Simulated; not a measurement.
Input structure:

```cif
data_structure
_symmetry_space_group_name_H-M 'P 1'
_symmetry_Int_Tables_number 1
_cell_length_a 3.4863
_cell_length_b 3.4863
_cell_length_c 6.0930
_cell_angle_alpha 90.000
_cell_angle_beta 90.000
_cell_angle_gamma 120.000
_cell_volume 64.14
loop_
_atom_site_label
_atom_site_type_symbol
_atom_site_fract_x
_atom_site_fract_y
_atom_site_fract_z
_atom_site_occupancy
Ti1 Ti 0.00000 0.00000 0.00000 1
Ti2 Ti 0.00000 0.00000 0.50000 1
Se1 Se 0.33333 0.66667 0.25000 1
Se2 Se 0.66667 0.33333 0.75000 1
```

Characterise the structure given above.

Answer. Formula: TiSe. The atoms follow space group P6_3/mmc (No. 194); the Bravais lattice is primitive hexagonal. In terms of structure types, this is nickel arsenide (NiAs) type. Atoms per cell: 4 (2 Ti, 2 Se). Ti is coordinated by six Se in an octahedral arrangement at 2.52 Å. About every Se there are six Ti in a distorted trigonal prismatic arrangement at 2.52 Å. Some metal-metal contacts may not be counted. The bonds build a three-dimensional framework.

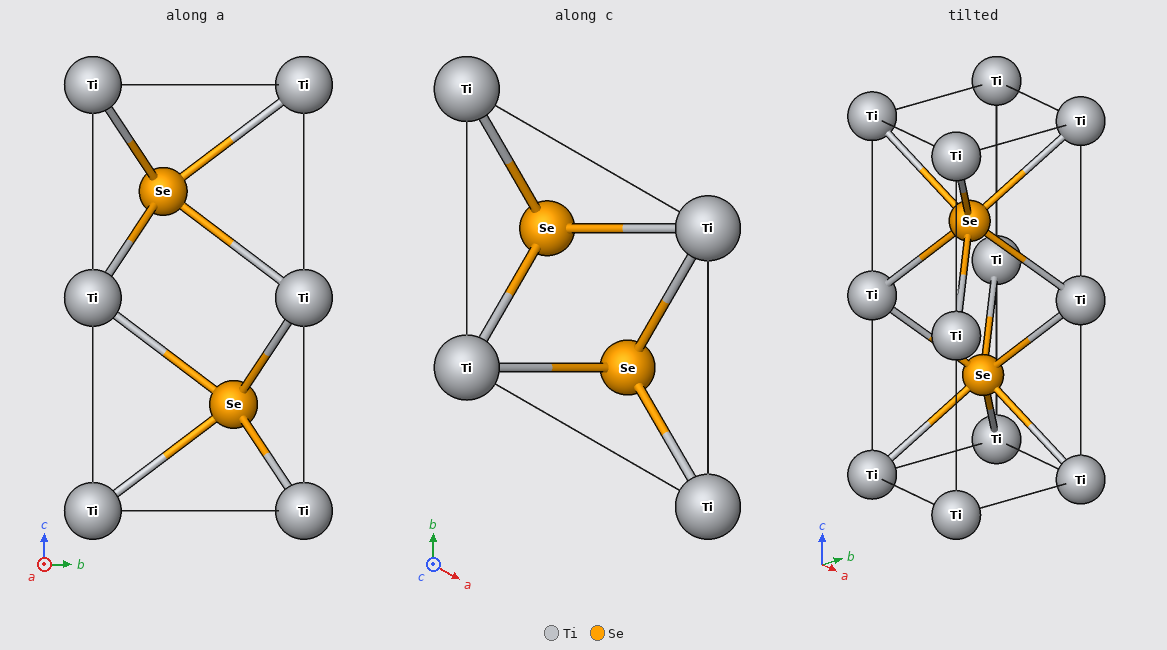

This ball-and-stick model is shown along the a axis, along the c axis and slightly off an axis. The lines enclose the conventional unit cell; boundary atoms appear with their images.

Source of the structure: a structure as deposited in the Crystallography Open Database. The cell was then strained or its atoms displaced on purpose. It went into a calculation with the program.

At this level of theory the run's own cell isn't at rest (compressed, at 8 GPa), so its distances can differ from those at equilibrium, the more so the softer the solid.

Timing: the run behind this (4 atoms in its input) took 86 s (wall time) on one thread of Arm Neoverse V1, with a peak memory of 0.72 GiB. Command: `dft run input.yaml --threads 1 --pin off --max-ram 4096MiB --backend cpu --events-out ev --progress --plain --runs-dir out`. The host was shared, so the time is rough. The program was a development build.
